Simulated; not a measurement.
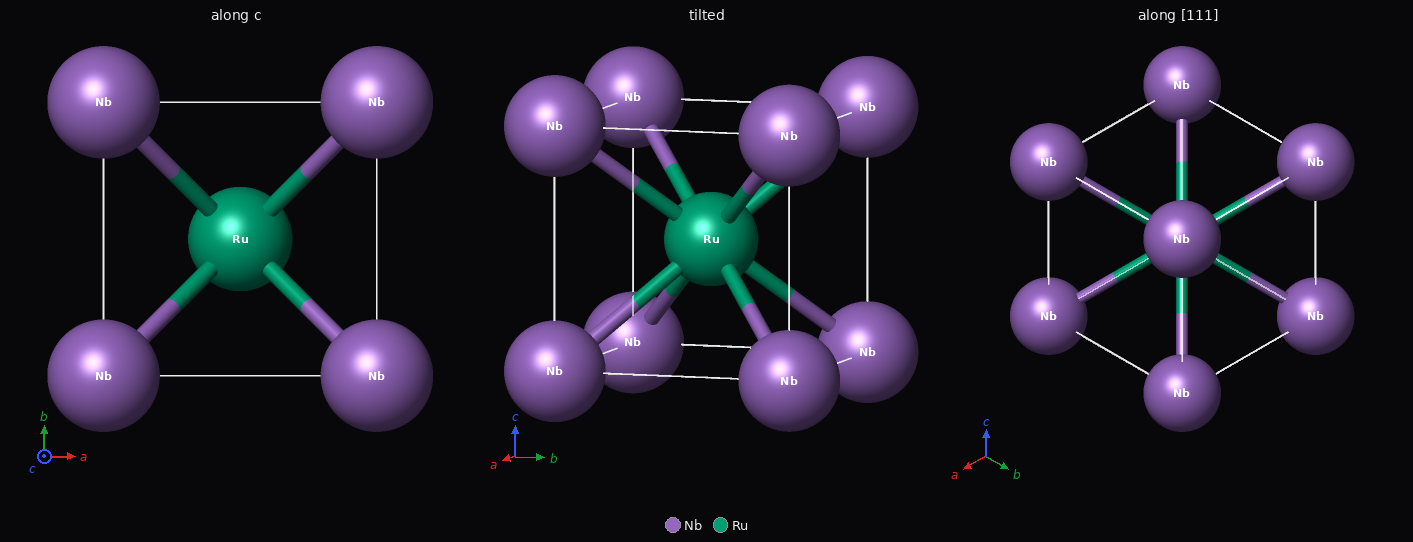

This ball-and-stick model is shown along the c axis, slightly off an axis and along [111]. The conventional unit cell is drawn as a box.

> What ratio of elements does the structure have?

NbRu. The cell holds 1 Nb, 1 Ru, counting shared atoms by their share.

> Which of the 230 space groups is it?

Pm-3m (No. 221), with Nb on 1a and Ru on 1b.

> Which prototype does it follow?

Caesium chloride (CsCl, B2) type.

Provenance: a structure as deposited in the Crystallography Open Database. It was relaxed with the program, DFT PBE, scalar-relativistic, plane waves, PAW under a constraint or pressure on the cell, so some stress remains.

At this level of theory the cell isn't at rest (compressed, at 8 GPa), so its distances can differ from those at equilibrium, the more so the softer the solid.

Time and hardware: the run behind this (2 atoms in its input) took 27 s (wall time) on one thread (processor not recorded). The program was a development build.
